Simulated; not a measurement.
# Single-point calculation, with input and output: TiPbO₃

- system: TiPbO₃ (P4mm, 5 atoms in the cell)
- method: DFT, PBEsol, plane waves, PAW, no spin polarisation

The structure derives from a Materials Project entry. Figures and captions count atoms from 1; the log counts them from 0 in places.

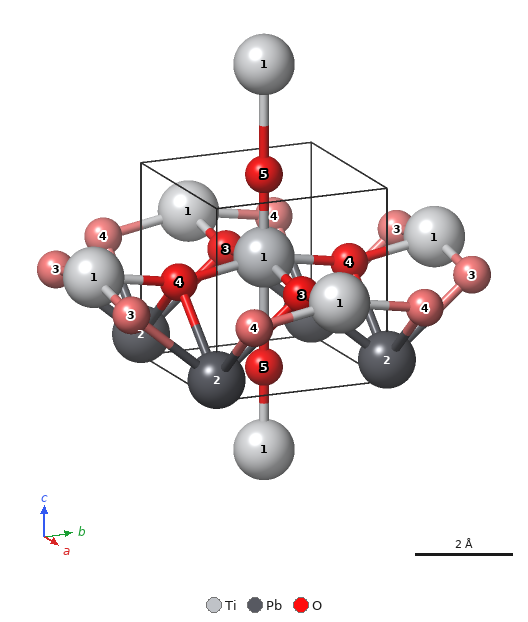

Fig. 1: The structure as given in the input (ball-and-stick view of the cell of the calculation, seen slightly off an axis; neighbours outside the cell are drawn fainter; atoms are numbered from 1 in the order of the input).

Key numbers

- outcome: converged
- space group (tolerance 0.01 Å): P4mm (99)
- electrons treated: 44
- free energy: −15915.5841 eV
- Fermi energy: 11.552 eV
- gap on the k-point mesh: 1.64 eV
- pressure: 2.14 GPa
- largest force (length of the vector): 0.001 eV/Å
- hardware: 1 thread of Intel Xeon (Granite Rapids), 128 GiB of memory available, shared host
- wall time: 7.8 s
- peak memory: 0.42 GiB

Notes

Settings chosen away from the usual ones: basis.xc_grid set to 3; scf.eigensolver.kind set to davidson. Spin–orbit coupling is left out, which matters for Pb.

The input
```yaml
crystal:
  lattice:
    - [3.8589475442, 0.0, 0.0]
    - [0.0, 3.8589475442, 0.0]
    - [0.0, 0.0, 4.1398384428]
  atoms:
    - { symbol: Ti, position: [0.5, 0.5, 0.5769426708] }
    - { symbol: Pb, position: [0.0, 0.0, 0.1099763627] }
    - { symbol: O, position: [0.0, 0.5, 0.4984550119] }
    - { symbol: O, position: [0.5, 0.0, 0.4984550119] }
    - { symbol: O, position: [0.5, 0.5, 1.0063709528] }
basis:
  ecutwfc: 420
  xc_grid: 3
kpoints:
  mp_grid: { grid: [8, 8, 6] }
hamiltonian:
  xc: pbesol
scf:
  occupations: { method: gaussian, width: 0.02 }
  eigensolver: { kind: davidson }
output:
  forces: true
  eigenvalues: true
  stress: true
```

Run as:
```bash
dft run input.yaml --threads 1 --pin off --max-ram 2560MiB --backend cpu --events-out ev --progress --plain --runs-dir out
```

The program's output
```
Engine: dft, x86_64-unknown-linux-gnu
Pseudopotentials: kind: paw
Pseudopotential: Ti, paw, valence charge 12, recommended cutoff 420 eV (normal), Ti.paw
Pseudopotential: Pb, paw, valence charge 14, recommended cutoff 420 eV (normal), Pb.paw
Pseudopotential: O, paw, valence charge 6, recommended cutoff 420 eV (normal), O.paw
Functional definition: PBEsol
  exchange = pbesol_x
  correlation = pbesol_c
Crystal: 5 atoms, lattice volume = 61.648 Å³
Basis set: ecut = 420 eV, 1213 PW (Γ), exchange–correlation on 81×81×90 points (27 copies of the dense FFT grid, shifted against one another)
Bands: 27, of which v1, the nominal top of the filled ones, is band 22 counted from 1 (21 counted from 0)
Symmetry: 8 space group operations
Space group: P4mm (ITA 99), of the structure as read, at distance tolerance 4.0e-5 Å
k-points: 60 of 384 (time reversal used)
Non-local potential: Ti, projectors of the file, l = 0: 3, l = 1: 2, l = 2: 3, l = 3: 1
Non-local potential: Pb, projectors of the file, l = 0: 2, l = 1: 2, l = 2: 2, l = 3: 2
Non-local potential: O, projectors of the file, l = 0: 2, l = 1: 2, l = 2: 1
PAW form: soft (Blöchl's): semilocal exchange-correlation on the pseudo side does not see the compensation charge
PAW frozen core: Ti, regenerated for the run's functional, and the local potential with it (the file was generated under x = pbe(κ = 0.804, μ = 0.2195149727645171), c = pbe(β = 0.06672455060314922))
PAW frozen core: Pb, regenerated for the run's functional, and the local potential with it (the file was generated under x = pbe(κ = 0.804, μ = 0.2195149727645171), c = pbe(β = 0.06672455060314922))
PAW frozen core: O, regenerated for the run's functional, and the local potential with it (the file was generated under x = pbe(κ = 0.804, μ = 0.2195149727645171), c = pbe(β = 0.06672455060314922))
PAW one-centre angular grid: Ti, 590 points (default); XC on 64 Gauss nodes
PAW one-centre angular grid: Pb, 590 points (default); XC on 64 Gauss nodes
PAW one-centre angular grid: O, 110 points (default); XC on 64 Gauss nodes
Initial density: superposition of atomic densities (neutral atoms: chi_scale 0, normalization atom), corrected by the library's trained network
Initial wavefunctions: pseudopotential atomic-orbital guess
Functional: x = pbesol(κ = 0.804, μ = 0.12345679012345678), c = pbesol(β = 0.046)
SCF iter   1: F=—  HF=-15915.622382 eV  |F-HF|=—  |Δ(HF+E_count)|=         —  Δρ=1.78e-2  dr2=1.67e-1  ethr=1.77e-3  ⟨swp⟩=5.1  Hψ=6740  notcnv=0
preconditioner: auto → Resta (q_TF=auto, 2.579 Å⁻¹)  ε∞=6.0  [insulator: Δε(μ)=1.529 eV  Ē_g=12.724 eV  σ=0.020 eV  W_gap=1.00  n_scr=18 (ndim 8)  ℏωp=28.4 eV  f_vac=0.000  D(μ)=0.00/eV (n_scr^D=0)  ε∞_Penn≈6.0]
SCF iter   2: F=—  HF=-15915.585149 eV  |F-HF|=—  |Δ(HF+E_count)|=   3.72e-2  Δρ=5.56e-3  dr2=2.11e-2  ethr=3.79e-4  ⟨swp⟩=3.0  Hψ=3539  notcnv=0  defer=1
iter 3 solved again at ethr=1.59e-6 eV; its pass at ethr=4.80e-5 eV (dr2=7.02e-4 eV) is discarded
SCF iter   3: F=—  HF=-15915.584207 eV  |F-HF|=—  |Δ(HF+E_count)|=   9.42e-4  Δρ=1.62e-3  dr2=7.02e-4  ethr=1.59e-6  ⟨swp⟩=2.9  Hψ=7594  notcnv=0  defer=1
automatic band count: iteration 3 solves 26 bands in place of 27: the levels show a gap, and the empty bands left out lie too high to hold charge; the band table lists the bands solved (type scf.n_extra_bands for more)
SCF iter   4: F=—  HF=-15915.584135 eV  |F-HF|=—  |Δ(HF+E_count)|=   7.17e-5  Δρ=3.80e-4  dr2=9.08e-5  ethr=1.59e-6  ⟨swp⟩=4.0  Hψ=3686  notcnv=0  defer=1
SCF iter   5: F=—  HF=-15915.584132 eV  |F-HF|=—  |Δ(HF+E_count)|=   3.07e-6  Δρ=1.98e-4  dr2=3.04e-5  ethr=2.06e-7  ⟨swp⟩=3.0  Hψ=3039  notcnv=0  defer=1
SCF iter   6: F=—  HF=-15915.584128 eV  |F-HF|=—  |Δ(HF+E_count)|=   3.80e-6  Δρ=6.77e-5  dr2=3.64e-6  ethr=6.90e-8  ⟨swp⟩=3.1  Hψ=3112  notcnv=0  defer=1
SCF iter   7: F=-15915.584128 eV  HF=-15915.584128 eV  |F-HF|=3.23e-8  |Δ(HF+E_count)|=   3.16e-7  Δρ=9.49e-6  dr2=5.04e-8  ethr=8.28e-9  ⟨swp⟩=4.2  Hψ=3886  notcnv=0  defer=1
SCF 1 converged in 7 iterations: F = -15915.584128 eV  dr2 = 5.04e-8
  Residual-converged pass: ⟨swp⟩=4.1  Hψ=4637  notcnv=0  max |occ|·‖R‖ = 6.6e-6 eV (tolerance 6.7e-6 eV)  dr2=6.13e-8  dr2_onsite=5.63e-9  max |Δocc| = 0.0e0
  greatest PAW one-centre occupation: 0.999 electrons in one spin orbital (limit 2), on the Ti atom at site 0 (counted from 0), in its partial waves of l = 0
```

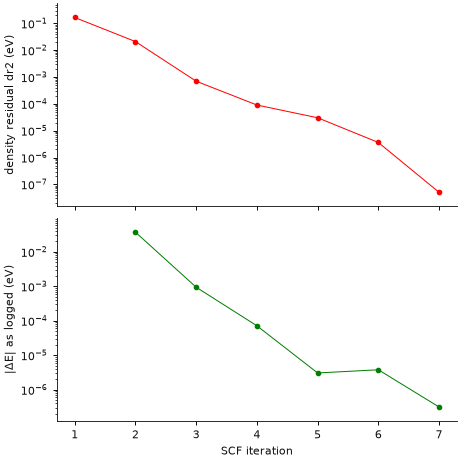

Fig. 2: Convergence of the self-consistent field: density residual dr2 and size of the energy change against the SCF iteration. The residual falls at every step.

```
SCF converged after 7 iterations
Free energy (F): -15915.584128 eV
Harris-Foulkes:  -15915.584128 eV  (|F-HF|=3.23e-8)
Internal energy: -15915.584128 eV  (E = F + TS)
E sigma→0 (E₀):  -15915.584128 eV
Fermi energy:    11.552324 eV
--- Per-component energies (eV) ---
  E_band       = -163.232477
  E_kinetic    = 1085.565481
  E_local      = -2635.846628  (includes V_loc(G=0)·N_el)
  E_nonlocal   = 501.652052
  E_hartree    = 1013.659779
  E_xc         = -537.499034
  E_vxc        = -538.737254  (∫ρ·V_xc dr)
  E_paw        = -11729.277121  (= ΣΔE_a)
  E_vpaw       = -603.194479  (= ΣTr[D̂ρ^β])
  E_aug_tail   = 0.007501  (compensation charges beyond the density's cutoff)
  E_ewald      = -3614.153523
  E_core_change = 0.307365  (= ΣΔE_core)
  E_smearing   = -0.000000  (= −TS)
  E_closure    = -0.000000  (closes the sum)
  Σ components = -15915.584128   (vs F -15915.584128, Δ=0.00e0)
--- Forces (eV/Å), atoms counted from 1 ---
  atom   1  Ti     0.00000000     0.00000000    -0.00057272
  atom   2  Pb     0.00000000     0.00000000    -0.00003248
  atom   3  O     -0.00000000     0.00000000     0.00013450
  atom   4  O      0.00000000     0.00000000     0.00013450
  atom   5  O      0.00000000     0.00000000     0.00041589
  max |Σ_I F_I| component: 7.97e-5 eV/Å
--- Stress (GPa, compression-positive) ---
        2.398789       0.000000       0.000000
        0.000000       2.398789       0.000000
        0.000000       0.000000       1.630101
  P = ⅓ Tr σ = 2.1426 GPa (21.426 kbar)
--- Band table (eV; the first three rows and the last of 60) ---
  k-point 0: bands = ["-45.8033", "-22.2883", "-22.1781", "-22.1781", "-7.5587", "-6.4519", "-6.2201", "-4.7780", "-4.7780", "-4.7383", "-4.6494", "-4.5620", "4.5104", "6.5643", "6.5643", "6.9267", "8.3199", "8.3199", "8.6669", "8.8591", "9.2289", "9.2289", "12.3763", "13.4761", "13.4761", "15.0163"]
  k-point 1: bands = ["-45.8032", "-22.2974", "-22.1777", "-22.1777", "-7.4708", "-6.4284", "-6.1974", "-4.7848", "-4.7848", "-4.7377", "-4.6460", "-4.5918", "4.0582", "6.5782", "6.5782", "7.2306", "8.2321", "8.2321", "8.6303", "8.7484", "9.2804", "9.2804", "12.3753", "13.6817", "13.6817", "15.0196"]
  k-point 2: bands = ["-45.8029", "-22.3154", "-22.1771", "-22.1771", "-7.2842", "-6.3788", "-6.1577", "-4.7984", "-4.7984", "-4.7366", "-4.6537", "-4.6399", "3.4409", "6.5919", "6.5919", "6.8733", "8.1129", "8.1129", "8.5589", "9.3562", "9.3562", "9.5337", "12.3731", "14.1008", "14.1008", "14.3180"]
  k-point 59: bands = ["-45.7995", "-22.3155", "-22.2519", "-22.2519", "-6.3488", "-6.3488", "-6.1863", "-4.7119", "-4.6908", "-4.4062", "-4.3441", "-4.3441", "3.6382", "5.2141", "5.2141", "5.5527", "6.2369", "6.2855", "6.5767", "9.8671", "9.8671", "10.0996", "14.1020", "14.1020", "14.4738", "17.2962"]
```

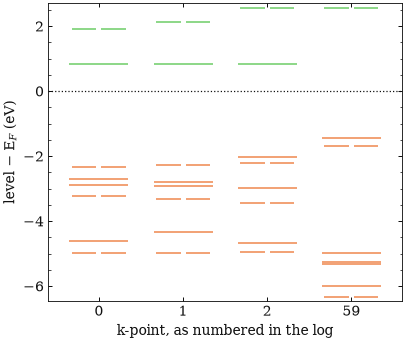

Fig. 3: Kohn–Sham levels near the Fermi level (dotted) at the few k-points that the log prints; levels within 0.02 eV of each other stand side by side. Among these points the highest filled and lowest empty levels are 2.27 eV apart; the gap on the full mesh, 1.64 eV, has an edge at a point that isn't printed.
